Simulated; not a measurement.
System: MoS2, space group R-3m, 3 atoms in the primitive cell.

```cif
data_structure
_symmetry_space_group_name_H-M 'R-3m:H'
_symmetry_Int_Tables_number 166
_cell_length_a 3.1710
_cell_length_b 3.1710
_cell_length_c 18.3450
_cell_angle_alpha 90.000
_cell_angle_beta 90.000
_cell_angle_gamma 120.000
_cell_volume 159.75
loop_
_atom_site_label
_atom_site_type_symbol
_atom_site_symmetry_multiplicity
_atom_site_Wyckoff_symbol
_atom_site_fract_x
_atom_site_fract_y
_atom_site_fract_z
_atom_site_occupancy
Mo1 Mo 3 a 0.00000 0.00000 0.00000 1
S1 S 6 c 0.33333 0.66667 0.91667 1
```

Computed with an electronic-structure code: PBEsol, all-electron LAPW, relativistic spinors, spin-orbit coupling, no magnetisation, 8×8×8 k mesh, Fermi-Dirac smearing of 0.05 eV.

What does the calculation give for the electronic structure? The path is Γ–L–B1.

A metal: 6 spinor bands cross the Fermi level along this path (the two partners of a degenerate pair count as two). The last band that the electron count would fill rises to 0.44 eV above the Fermi level between L and B1, leaving holes there, and the next band dips to 0.26 eV below it at Γ, holding electrons: an overlap of 0.70 eV. Bands cross the Fermi level on every line of the path. At L the nearest levels lie 1.58 eV below and 1.06 eV above the Fermi level.

The cell's inner coordinates are idealised or old. The k mesh is thin for a metal, so its Fermi level is uncertain. The usual form of MoS2 is the layered 2H or 3R polytype. Bands are joined in order of energy, so crossings between the computed points show as kinks or gaps. In reduced coordinates of the cell that was run, L is (0.5, 0, 0) and B1 is (0.5, 0.182, −0.182).

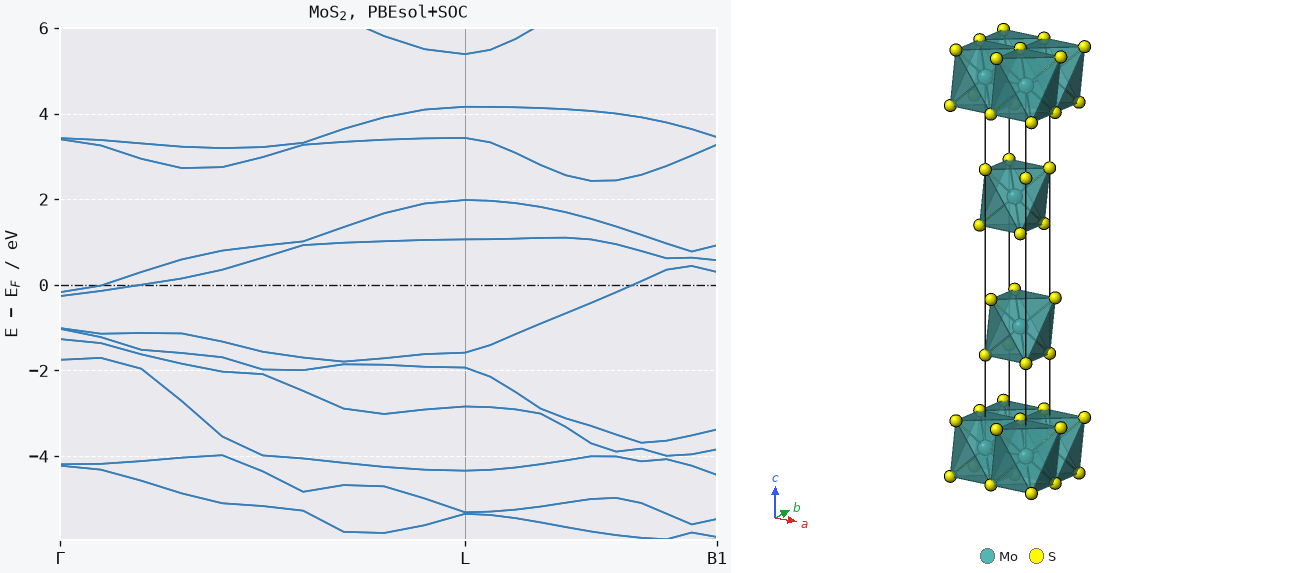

Band structure, beside the structure. Energies are counted from the Fermi level.

The PBEsol band structure with spin-orbit coupling behind this (3 atoms in its input) took 2.7 min on 2 threads of Arm Neoverse V1, with a peak memory of 0.82 GiB. Command: `dft run input.yaml --threads 2 --pin off --max-ram 8192MiB --backend cpu --events-out ev --progress --plain --runs-dir out`. The host was shared with other jobs. The program was a development build.
